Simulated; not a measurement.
Cell and atoms:

```yaml
crystal:
  lattice:
    - [5.31726, 0.00000, 0.00000]
    - [0.00000, 5.31726, 0.00000]
    - [0.00000, 0.00000, 5.31726]
  atoms:
    - { symbol: Si, position: [0.50000, 0.00000, 0.50000] }
    - { symbol: Si, position: [0.25000, 0.25000, 0.25000] }
    - { symbol: Si, position: [0.50000, 0.50000, 0.00000] }
    - { symbol: Si, position: [0.25000, 0.75000, 0.75000] }
    - { symbol: Si, position: [0.00000, 0.00000, 0.00000] }
    - { symbol: Si, position: [0.75000, 0.25000, 0.75000] }
    - { symbol: Si, position: [0.00000, 0.50000, 0.50000] }
    - { symbol: Si, position: [0.75000, 0.75000, 0.25000] }
```

### Work out the structure from the coordinates.

The element is silicon. It takes space group Fd-3m (No. 227) on a face-centred cubic lattice. This arrangement goes by the name diamond. The cell holds eight atoms. Si bonds to four Si in a tetrahedral arrangement at 2.30 Å. The bonds build a three-dimensional framework.

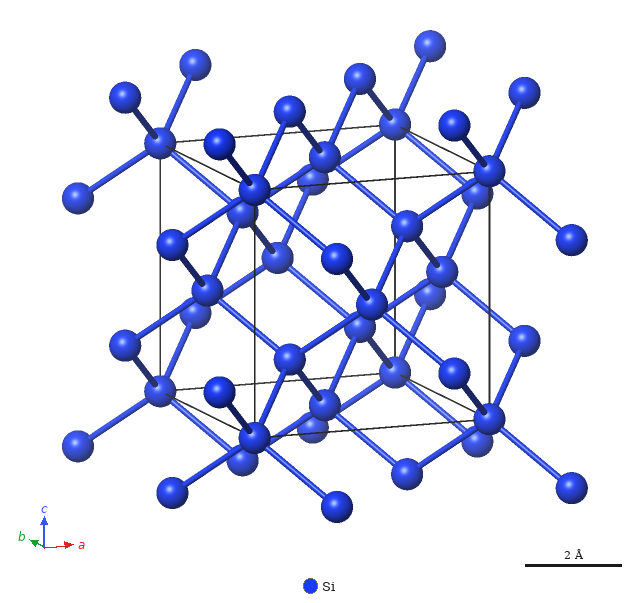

View slightly off an axis, drawn as a ball-and-stick model. Lines trace the edges of the conventional unit cell. Bonds that leave the box are completed with the atoms at their other ends. Colours: silicon blue.

The structure comes from a measured structure from the Crystallography Open Database. The cell was then strained or its atoms displaced on purpose. The atoms were relaxed in a fixed cell with DFT PBEsol, scalar-relativistic, plane waves, PAW.

At this level of theory the cell isn't at rest (compressed, at 7 GPa), so its distances can differ from those at equilibrium, the more so the softer the solid.

The PBEsol elastic-constant run behind this (2 atoms in its input) took 20 s of wall time on one thread of Intel Xeon 6975P-C (Granite Rapids), with a peak memory of 0.44 GiB. Command: `dft run input.yaml --threads 1 --pin off --max-ram 3072MiB --backend cpu --events-out ev --progress --plain --runs-dir out`. The host was shared, so the time is rough. The program was a development build.
